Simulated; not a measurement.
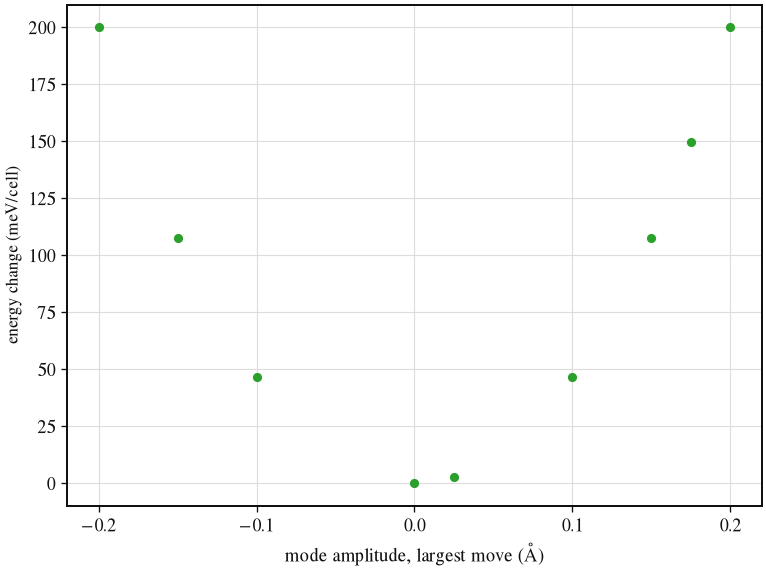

The plot gives the computed energy change against mode amplitude for AlCu, space group Pm-3m (No. 221).

Structure:
```yaml
crystal:
  lattice:
    - [2.95600, 0.00000, 0.00000]
    - [0.00000, 2.95600, 0.00000]
    - [0.00000, 0.00000, 2.95600]
  atoms:
    - { symbol: Al, position: [0.00000, 0.00000, 0.00000] }
    - { symbol: Cu, position: [0.50000, 0.50000, 0.50000] }
```

Displacement pattern for amplitude 1 (x, y, z for each atom, in the order of the cell):
```
atom      x      y      z
 Al1   0.58   0.58   0.58
 Cu2  -0.25  -0.25  -0.25
```

Calculation: a normal mode of the cell frozen into a crystal at growing amplitude, by plane-wave density functional theory with PAW datasets, free energies less that of the undisturbed cell; scalar-relativistic. Level: PBEsol, no spin polarisation.

wave cutoff 420 eV; k mesh 20×20×20; occupations Gaussian; smearing width 0.15 eV; k shift (0, 0, 0) (mesh steps); start relaxed.

The points at mode amplitude −0.15, −0.05, 0.1 and 0.2 follow from computed ones by symmetry.

The points at mode amplitude −0.050 Å, 0.050 Å, 0.075 Å and 0.125 Å are left out of the plot. What values does the calculation give there?

```csv
"mode amplitude, largest move (Å)",energy change (meV/cell)
-0.050,11.4
0.050,11.4
0.075,25.8
0.125,73.5
```

Cost: 9 of the runs behind this (PBEsol single point; inputs of 2 atoms) took 6.1 to 34 s of wall time each (median 24 s), on 2 threads of AMD EPYC (Zen 3). Launch command: `dft run input.yaml --threads 2 --pin off --max-ram 5120MiB --backend cpu --events-out ev --progress --plain --runs-dir out`. The hosts were shared with other jobs. The program was a development build.
